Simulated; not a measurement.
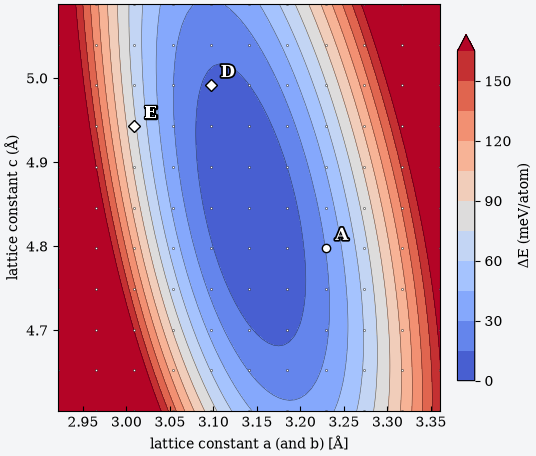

Nb2N (P-3m1, No. 164; 3 atoms in the cell). The energy is mapped over the lattice constants a and c of the conventional cell. First axis: lattice constant a (and b). Second axis: lattice constant c. Nothing is relaxed (fractional coordinates fixed). The grid has 11 × 11 points. Energies: meV/atom, counted from the lowest grid point. These are results of DFT PBE, scalar-relativistic, plane waves, PAW, not measurements. Settings: cutoff 520 eV, k-mesh 15×15×8 in the order of the run's cell vectors, gaussian smearing 0.15 eV, no spin polarisation.

Drawn: filled contours, dots at the grid points, one colour for all values above the top of the scale, lettered points. Between grid points the surface is interpolated.

> Rank the lettered points by energy, lowest first.

D (12 meV/atom), A (30 meV/atom), E (78 meV/atom).

> What kind of point is each of A, E: minimum, saddle, maximum or slope?

A: on a slope; E: on a slope. (In these two coordinates alone; a stationary point may lie a little off the grid point.)

Timing: the run behind this (3 atoms in its input) took 9.1 min (wall time) on 2 threads of Intel Xeon Platinum 8259CL (Skylake/Cascade Lake). Launch command: `dft run input.yaml --threads 2 --pin off --max-ram 4096MiB --backend cpu --events-out ev --progress --plain --runs-dir out`. The host was shared with other jobs. The program was a development build.
